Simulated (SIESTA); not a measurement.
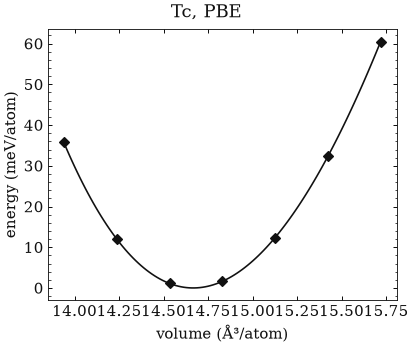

**Figure.** Energy against volume for Tc, space group Fm-3m (No. 225).

A third-order Birch–Murnaghan fit gives V0 = 14.67 Å³/atom, B0 = 290 GPa and B′ = 4.4. The energy is 35.76 meV/atom at volume 13.94 Å³/atom and 60.52 meV/atom at 15.72 Å³/atom; the lowest computed point is at volume 14.53 Å³/atom (1.18 meV/atom), in a single well.

How it was computed, with SIESTA 5.4.2: DFT in numerical atomic orbitals with pseudopotentials, no spin polarisation; energies at scaled volumes of the given cell, shape and fractions fixed, counted from the fit's minimum, third-order Birch-Murnaghan fit. Level: PBE.

```json
{"setting": "k mesh", "value": "12×12×12"}
{"setting": "occupations", "value": "Fermi–Dirac"}
{"setting": "smearing width", "value": "0.05 eV"}
{"setting": "potentials", "value": "PseudoDojo 0.4 standard, converted to PSML"}
{"setting": "program settings", "value": "basis DZP, mesh cutoff 800 Ry"}
```

Cell as given: a = 2.758 Å, b = 2.758 Å, c = 2.758 Å, α = 60.00°, β = 60.00°, γ = 60.00°; 1 atom.

The PBE equation of state behind this took 4.6 min of wall time on one thread of Arm Neoverse V1. The host was shared with other jobs, which can slow a run.
